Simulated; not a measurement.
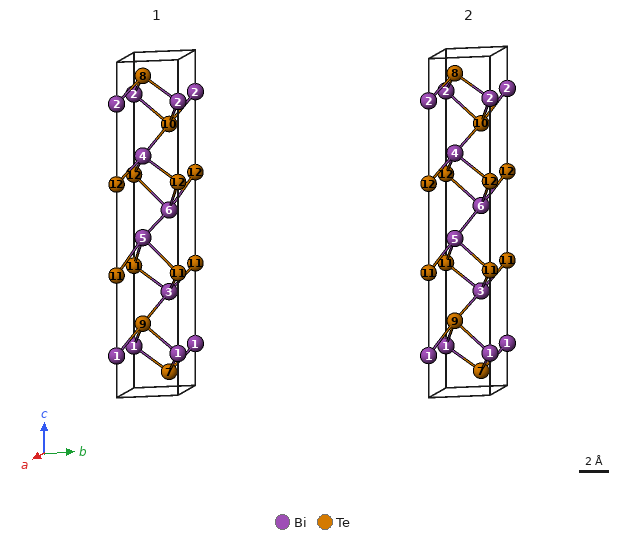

Two geometries of solid BiTe (set up in P-3m1) (coarse preliminary run), drawn at one scale. One is the start of a relaxation, the other its converged end. A ball-and-stick model of the cell of the calculation, seen slightly off an axis.

These are results of DFT PBEsol, scalar-relativistic, plane waves, PAW, not measurements. (plane-wave cutoff 420 eV; k-point mesh 6 × 6 × 1; occupations gaussian; smearing width 0.1 eV; no spin polarisation; cell and atoms relaxed; force threshold 0.05 eV/Å; at most 80 steps)

> Which of the two is the end point?

Structure 1 is the relaxed one. The largest moves relative to the cell, 0.17 Å, are those of Bi5 and Bi6. Bi6 goes along −c. By element the largest moves are Bi 0.17 Å, Te 0.15 Å. Cell: a = b 4.423 → 4.425 Å (0.0 %), c 24.002 → 23.750 Å (−1.1 %). Volume −1.0 %. Some distances before and after: Bi5–Bi6 3.269 → 3.054 Å, Bi5–Te11 3.326 → 3.496 Å, Bi1–Te9 3.356 → 3.243 Å, Bi3–Te9 3.137 → 3.228 Å. Bond angles that change, for instance: Bi5–Bi6–Te12 178.8° → 170.2°, Bi5–Bi6–Bi5 85.2° → 92.8°, Bi4–Te12–Bi6 176.4° → 170.9°. The space group stays P-3m1 (No. 164). After 3 accepted moves (4 points after the start) the energy has fallen by 41.0 meV per atom. Largest force component: 1.3 eV/Å at the start, 0.031 eV/Å at the end. Pressure: −0.83 GPa at the start and −0.05 GPa at the end. The SCF was repeated once at an unchanged geometry on a basis and grid sized afresh for the cell, which shifted the energy by 0.1 meV per atom at most. Cost: 56 s on 2 threads of Arm Neoverse V2, with other jobs on the host, peak memory 0.94 GiB.

Limits of the set-up: without a dispersion correction the spacing of layers or molecules that only dispersion holds together is unreliable.
